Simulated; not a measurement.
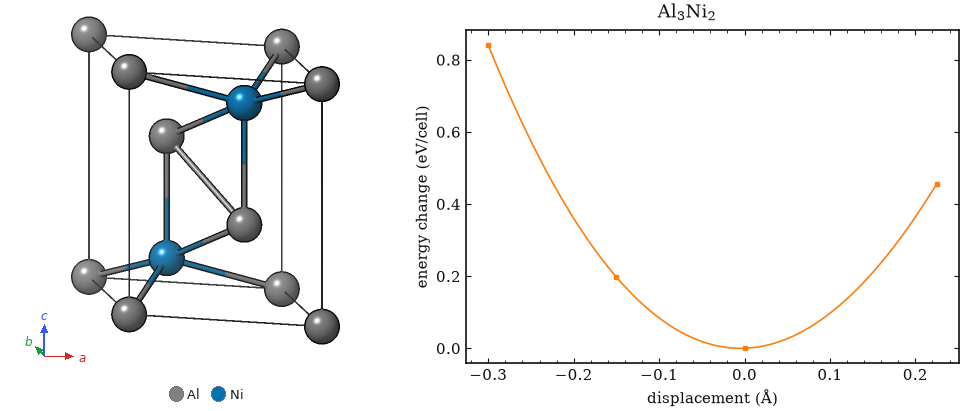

Plotted: energy change against displacement for Al₃Ni₂, space group P-3m1 (No. 164). The cell is drawn beside the plot.

Starting cell:
```
CELL_PARAMETERS angstrom
4.00672 0.00000 0.00000
-2.00336 3.46992 0.00000
0.00000 0.00000 4.86153
ATOMIC_POSITIONS crystal
Al 0.00000 0.00000 0.00000
Al 0.33333 0.66667 0.64844
Al 0.66667 0.33333 0.35156
Ni 0.33333 0.66667 0.14621
Ni 0.66667 0.33333 0.85379
```

How it was computed, with an electronic-structure code: all atoms of one element of a crystal moved along a line, all else fixed, by plane-wave density functional theory with PAW datasets, free energies less that of the undisturbed cell; scalar-relativistic. Level: r2SCAN, no spin polarisation.

- wave cutoff: 500 eV
- k mesh: 12×12×10
- occupations: Gaussian
- smearing width: 0.15 eV
- k shift: (0, 0, 0) (mesh steps)
- start: relaxed
- moved element: Al
- direction: (0, 0, 1) (Cartesian unit vector)

Question: Is the given structure stable along this path?

Answer: Yes: the energy rises on both sides of the starting structure, which is therefore a minimum along this path.

Caveats: no spin polarisation, a magnetic state may lie lower.

Timing: 4 of the runs behind this (r2SCAN single point; inputs of 5 atoms) took 87 s to 2.6 min of wall time each, on one thread of Intel Xeon at 2.5 GHz (Skylake/Cascade Lake). Launch command: `dft run input.yaml --threads 1 --pin off --max-ram 2560MiB --backend cpu --events-out ev --progress --plain --runs-dir out`. The hosts were shared with other jobs. The program was a development build.
